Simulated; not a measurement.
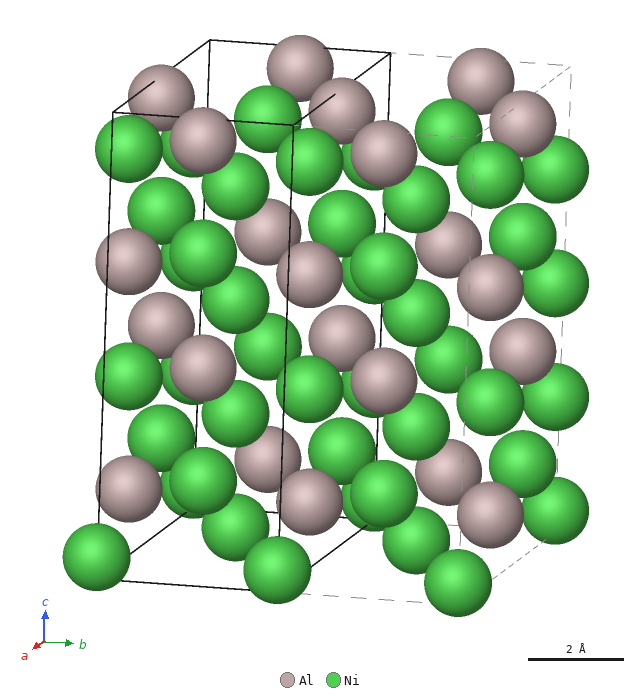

View slightly off an axis, drawn as a spheres-only model. Shown are 1×2×1 repeats of the conventional unit cell, one of them outlined in solid lines.

AlNi₂, space group Cm (No. 8), a = 6.97 Å, b = 4.02 Å, c = 10.01 Å, α = 90.00°, β = 96.67°, γ = 90.00°.

The calculation used DFT PBE, scalar-relativistic, plane waves, PAW, with E_cut = 420 eV, k-points about 0.14 Å⁻¹ apart, Gaussian smearing of 0.15 eV, no spin polarisation (a spin-restricted run, not always the ground state).

Classify it as metallic or gapped, with the value.

Answer. No gap: in this calculation bands cross the Fermi level.

What is the pressure at this volume?

Answer. The computed pressure is 9.6 GPa (compressed: it would expand). The stress isn't hydrostatic: its largest component is 14.1 GPa in size.

The cell started as a structure listed in the Materials Project. The cell was then strained or its atoms displaced on purpose. It went into a calculation with the program.

At this level of theory the run's own cell isn't at rest (compressed, at 10 GPa and forces up to 7.7 eV/Å), so its distances can differ from those at equilibrium, the more so the softer the solid.

Run time: a run of the PBE single point behind this (12 atoms in its input) took 66 s on 2 threads of Intel Xeon 6985P-C (Granite Rapids), with a peak memory of 2.1 GiB. Command: `dft run input.yaml --threads 2 --pin off --max-ram 5120MiB --backend cpu --events-out ev --progress --plain --runs-dir out`. The host was shared, so the time is rough. The program was a development build.
